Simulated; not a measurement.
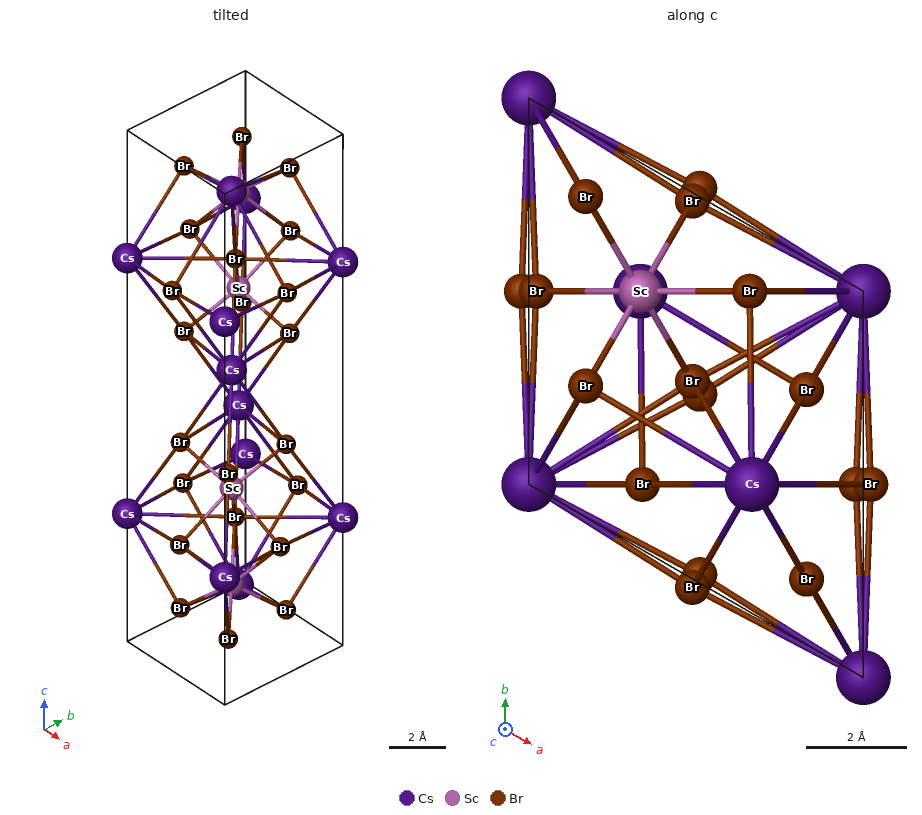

An orthographic ball-and-stick view of the structure, slightly off an axis and along the c axis. Atoms at the boundary of the conventional unit cell (the box) are drawn once for each face, edge or corner they touch.

The cell is given by a = 7.75 Å, b = 7.75 Å, c = 19.44 Å, α = 90.00°, β = 90.00°, γ = 120.00°.

Connected in the drawing: Br–Cs up to 4.73 Å, Br–Sc up to 3.22 Å (cut-off distances).

Question: What is the chemical formula?

Answer: Cs3Sc2Br9. The cell holds 6 Cs, 4 Sc, 18 Br, counting shared atoms by their share.

Question: Describe the environment of the Sc atoms.

Answer: Each Sc has six Br in a distorted octahedral arrangement at about 2.6 to 2.8 Å.

Question: Describe the bonded network.

Answer: With all bonds counted the structure is a three-dimensional framework. Leaving out the bonds to Cs, what remains is separate Sc2Br9 groups.

Provenance: a structure listed in the Materials Project. Earlier steps of the study may have refined or changed the cell and positions. A calculation with the program used it as input.

Timing: the run behind this (28 atoms in its input) needed 2 min on 2 threads of Arm Neoverse N1, with a peak memory of 2.4 GiB. The command was `dft run input.yaml --threads 2 --pin off --max-ram 5120MiB --backend cpu --events-out ev --progress --plain --runs-dir out`. The host was shared, so the time is rough. The program was a development build.
